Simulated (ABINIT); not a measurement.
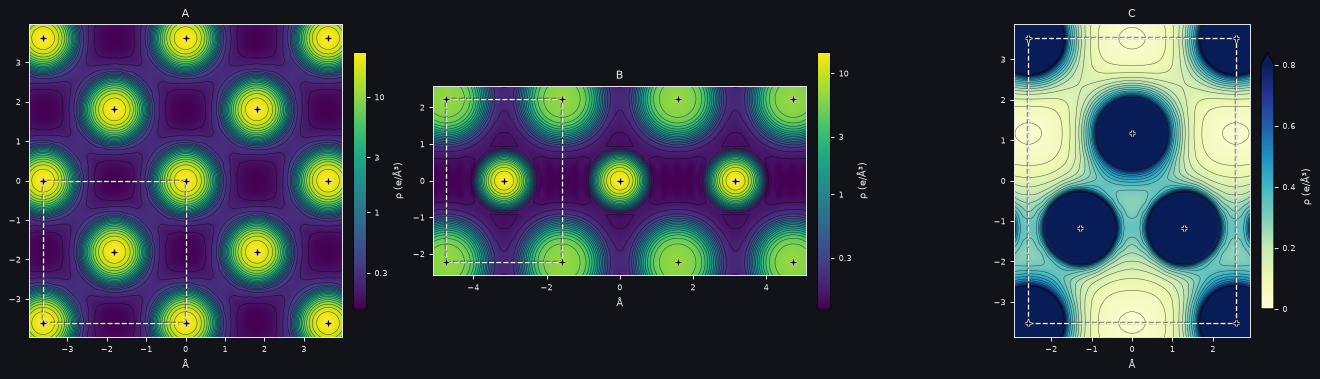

The valence charge density (pseudo) of 3 systems, each on a plane through atoms (crosses mark nuclei in the plane).

These are results of Kohn-Sham DFT of a periodic cell, PBE, JTH PAW PBE v2.0 (ABINIT), not measurements.

System 1: Cu, the (010) plane of the conventional cell. Space group Fm-3m.

```cif
data_structure
_symmetry_space_group_name_H-M 'P 1'
_symmetry_Int_Tables_number 1
_cell_length_a 3.6150
_cell_length_b 3.6150
_cell_length_c 3.6150
_cell_angle_alpha 90.000
_cell_angle_beta 90.000
_cell_angle_gamma 90.000
_cell_volume 47.24
loop_
_atom_site_label
_atom_site_type_symbol
_atom_site_fract_x
_atom_site_fract_y
_atom_site_fract_z
_atom_site_occupancy
Cu1 Cu 0.00000 0.00000 0.00000 1
Cu2 Cu 0.50000 0.50000 0.00000 1
Cu3 Cu 0.50000 0.00000 0.50000 1
Cu4 Cu 0.00000 0.50000 0.50000 1
```

System 2: FeSb, the (110) plane of the conventional cell. Space group P6₃/mmc; computed pressure about −9 GPa in this cell; spin-polarised.

```xyz
4
Lattice="4.0600 0.0000 0.0000 -2.0300 3.5161 0.0000 0.0000 0.0000 5.1300" Properties=species:S:1:pos:R:3 pbc="T T T"
Sb    2.0300    1.1720    3.8475
Sb    0.0000    2.3441    1.2825
Fe    0.0000    0.0000    2.5650
Fe    0.0000    0.0000    0.0000
```

System 3: MgPd, the (101̄) plane of the conventional cell. Space group Pm-3m; computed pressure about 3 GPa in this cell.

> Match each panel to its system.

Panel A is system 1, Cu: the plane holds Cu. Cu–Cu (2.56 Å): ρ is about 0.29 e/Å³ halfway. Panel B is system 3, MgPd: the plane holds Pd and Mg. Mg–Pd (2.74 Å): ρ is about 0.22 e/Å³ halfway. Panel C is system 2, FeSb: the plane holds Sb and Fe. Fe–Fe (2.57 Å): ρ at the midpoint is about 0.34 e/Å³.

Time and hardware: 3 timed runs behind this (PBE single point) took 29 to 60 s of wall time each, on one thread of various Arm Neoverse and Intel Xeon processors. Launch command: `abinit run.abi > log 2>&1`. The hosts were shared, so the times are rough.
